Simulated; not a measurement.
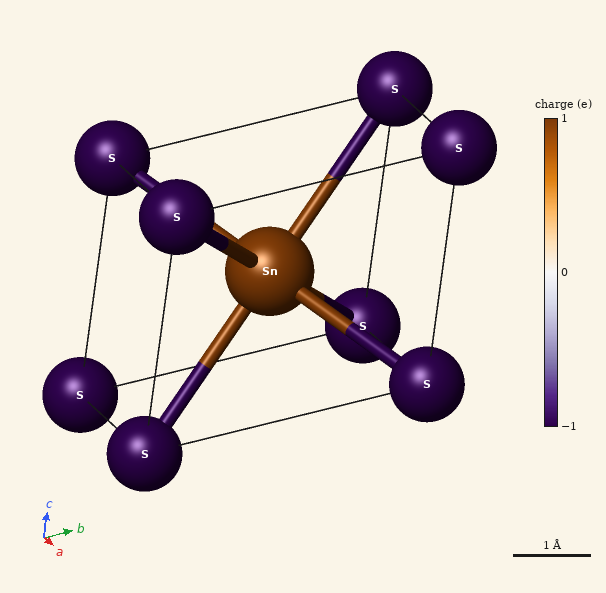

The crystal in a ball-and-stick representation, seen slightly off an axis. One simulation cell is outlined, and atoms on its boundary appear in each equivalent place. The atoms of this SnS cell are coloured by their Bader charge.

Method used: DFT PBEsol, scalar-relativistic, plane waves, PAW. It ran with plane waves up to 420 eV, k-point mesh 8×8×8, Gaussian smearing of 0.02 eV, no spin polarisation.

Question: Describe the charge distribution among the elements.

Answer: Most positive: Sn; most negative: S. Charges: about Sn +1.0 e; S -1.0 e.

Origin of the cell: a structure as deposited in the Crystallography Open Database. Earlier steps of the study may have refined or changed the cell and positions. A calculation with the program used it as input.

Run time: the PBEsol single point behind this (2 atoms in its input) took 12 s of wall time on one thread of Arm Neoverse V1. The host was shared with other jobs. The program was a development build.
